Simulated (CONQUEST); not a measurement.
## A series of single points on NaBi

System: NaBi (2 atoms in the cell).
Method: Kohn-Sham DFT of a periodic cell, PBEsol, PseudoDojo NC PBEsol, no spin polarisation (CONQUEST 1.3).

The 7 runs differ only in the geometry, by an even scaling of the cell at fixed fractional positions. The structure derives from a Materials Project entry.

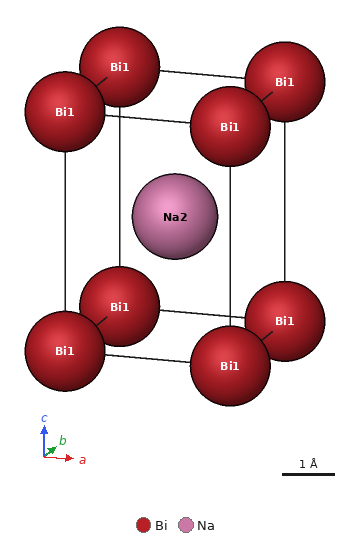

Figure 1. The structure of run 4 (spheres-only view of the cell of the calculation, seen slightly off an axis; atoms are numbered from 1 in the order of the input). An atom can appear more than once, as a periodic image.

## Input of run 4
```
IO.Title NaBi
IO.Coordinates coords.dat
IO.FractionalAtomicCoords T
IO.Iprint 2
IO.Iprint_init 1
General.NumberOfSpecies 2
General.PseudopotentialType hamann
AtomMove.TypeOfRun static
AtomMove.FullStress T
Grid.PointsAlongX 32
Grid.PointsAlongY 32
Grid.PointsAlongZ 48
DM.SolutionMethod diagon
Diag.MPMesh T
Diag.GammaCentred T
Diag.MPMeshX 8
Diag.MPMeshY 8
Diag.MPMeshZ 6
Diag.kT 0.00183747
minE.SCTolerance 1e-6
SC.MaxIters 100
IO.AtomChargeOutput T
%block ChemicalSpeciesLabel
1 208.980 Bi
2 22.990 Na
%endblock
```

Command:
```bash
OMP_NUM_THREADS=1 Conquest
```

Lattice vectors (Å) and fractional positions of run 4:
```
   3.405204    0.000000    0.000000
   0.000000    3.405204    0.000000
   0.000000    0.000000    4.867139
Bi  0.000000  0.000000  0.000000
Na  0.500000  0.500000  0.500000
```

Run 2 has the same physical settings and fractional positions; its lattice vectors (Å) are:
```
   3.359182    0.000000    0.000000
   0.000000    3.359182    0.000000
   0.000000    0.000000    4.801358
```

## Results, with one run withheld

```csv
run,volume per atom (Å³),"free energy per atom, from the lowest run given (meV)",pressure (GPa)
1,26.525,9.89,2.12
2,27.090,?,?
3,27.654,0.44,0.51
4,28.218,0.00,−0.29
5,28.783,2.01,−0.84
6,29.347,5.72,−1.29
7,29.911,11.21,−1.82
```

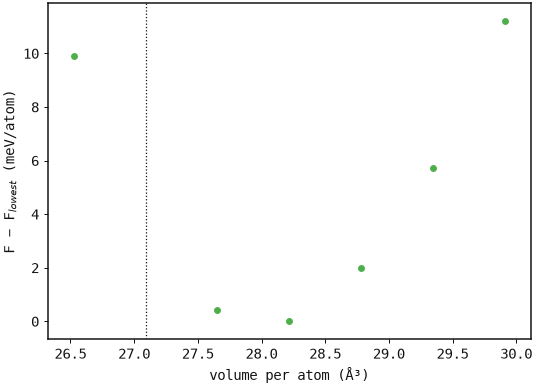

Figure 2. Free energy per atom of the runs given; the dotted line marks run 2.

Estimate the energy of run 2 from the others.

A cubic polynomial in V^(−2/3) (the Birch–Murnaghan form), fitted to the 6 runs given, misses them by at most 0.07 meV per atom. With x = V^(−2/3) − 0.10751 Å⁻², it reads F = 0.33601 − 991.78 x + 5.4951e+05 x² + 9.3445e+06 x³ (meV per atom). At run 2 it gives 3.55 meV per atom, and the run itself gives 3.78. The slope of the fit gives a pressure −dF/dV of 1.32 GPa there, and the run prints 1.36 GPa. The fit has its minimum at 28.022 Å³ per atom, where V d²F/dV² gives 34.3 GPa. Cell shape and fractional positions are held, so this is the stiffness under even scaling; the relaxed bulk modulus wasn't computed.

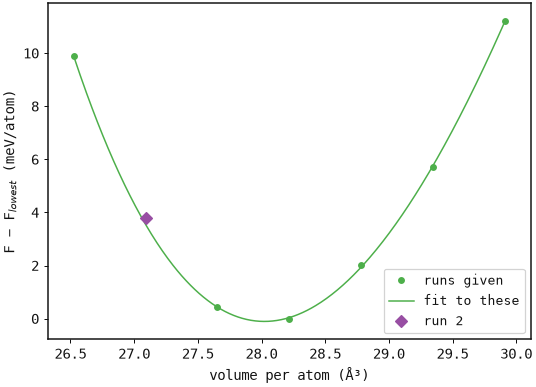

Figure 3. The fit and the withheld run.

## Some lines of the output (run 2)
```
[...]
          DFT Total Energy                 :      -127.564103768137500 Ha
          Free Energy (E-TS)               :      -127.566152521729805 Ha
          DFT Total Energy                 :      -127.565350314910063 Ha
          Free Energy (E-TS)               :      -127.565732592575955 Ha
          DFT Total Energy                 :      -127.565479107538309 Ha
          Free Energy (E-TS)               :      -127.565730212847868 Ha
          DFT Total Energy                 :      -127.565479803541223 Ha
          Free Energy (E-TS)               :      -127.565729979901533 Ha
          DFT Total Energy                 :      -127.565479486799603 Ha
          Free Energy (E-TS)               :      -127.565729771238864 Ha
          DFT Total Energy                 :      -127.565479311402910 Ha
      | Free Energy as E-TS      =      -127.565729771238864 Ha
      |* DFT total energy        =      -127.565479311402910 Ha
    force: Average pressure:      1.36486383 GPa
```

Notes: Spin–orbit coupling is left out, which matters for Bi. With a small basis of atomic orbitals these values can differ much from converged plane-wave results.

Timing: 7 timed runs behind this (PBEsol equation of state) took 84 s to 1.7 min of wall time each (median 90 s), on one thread of Intel Xeon Platinum 8259CL (Skylake/Cascade Lake). The hosts were shared with other jobs.
